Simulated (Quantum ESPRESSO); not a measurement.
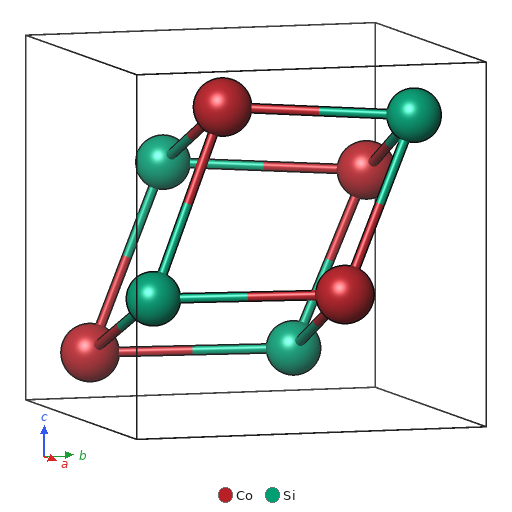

System: CoSi, space group P2_13 (No. 198). The picture shows the conventional cell.

Input file:
```
&CONTROL
  calculation = 'scf'
  prefix = 'pwscf'
  outdir = './tmp'
  pseudo_dir = './pseudo'
  tprnfor = .true.
  tstress = .true.
  disk_io = 'nowf'
/
&SYSTEM
  ibrav = 0
  nat = 8
  ntyp = 2
  ecutwfc = 96
  nbnd = 58
  input_dft = 'rpbe'
  occupations = 'smearing'
  smearing = 'fd'
  degauss = 0.00367493
  nspin = 2
  starting_magnetization(1) = 0.1176
  starting_magnetization(2) = 0
  vdw_corr = 'grimme-d3'
  dftd3_version = 3
/
&ELECTRONS
  conv_thr = 1.6d-09
  electron_maxstep = 120
  mixing_beta = 0.3
/
ATOMIC_SPECIES
Co    58.9332 Co.upf
Si    28.0850 Si.upf
CELL_PARAMETERS angstrom
   4.4380000000    0.0000000000    0.0000000000
   0.0000000000    4.4380000000    0.0000000000
   0.0000000000    0.0000000000    4.4380000000
ATOMIC_POSITIONS crystal
Co     0.8600000000    0.6400000000    0.3600000000
Co     0.6400000000    0.3600000000    0.8600000000
Co     0.3600000000    0.8600000000    0.6400000000
Co     0.1400000000    0.1400000000    0.1400000000
Si     0.1570000000    0.3430000000    0.6570000000
Si     0.3430000000    0.6570000000    0.1570000000
Si     0.6570000000    0.1570000000    0.3430000000
Si     0.8430000000    0.8430000000    0.8430000000
K_POINTS automatic
3 3 3 0 0 0
```

Run as:
```bash
OMP_NUM_THREADS=1 pw.x -in pw.in > pw.out
```

Calculation (Quantum ESPRESSO 7.5): plane-wave DFT, collinear spins; energies at scaled volumes of the given cell, shape and fractions fixed, counted from the fit's minimum, third-order Birch-Murnaghan fit. Level: RPBE with D3, collinear spin.

- k mesh: 3×3×3
- occupations: Fermi–Dirac
- smearing width: 0.05 eV
- potentials: PseudoDojo 0.4.1 SR PBE standard
- wave cutoff: 1306 eV
- density cutoff: 5225 eV

Predict the energy against volume. The volume takes the values 10.27, 10.49, 10.71, 10.93, 11.14, 11.36, 11.58 Å³/atom.

A third-order Birch–Murnaghan fit gives V0 = 10.66 Å³/atom, B0 = 233 GPa and B′ = 4.8. The energy is 11.05 meV/atom at volume 10.27 Å³/atom and 49.49 meV/atom at 11.58 Å³/atom; the lowest computed point is at volume 10.71 Å³/atom (0.16 meV/atom).

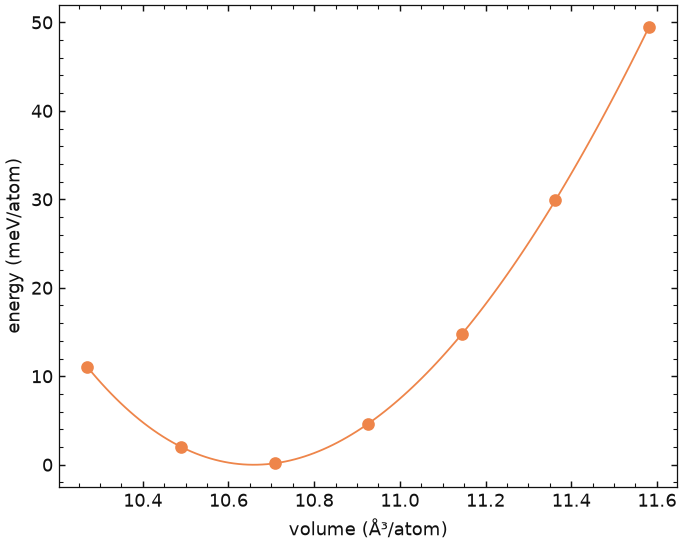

Keep in mind: coarse k mesh; potentials made for another functional; the atomic fractions, and in a volume scan the shape, are frozen while scaling, which makes layered, chain and framework solids too stiff.

Timing: the RPBE+D3 equation of state behind this (8 atoms in its input) needed 15 min of wall time on one thread of Arm Neoverse V2. The host was shared with other jobs, which can slow a run.
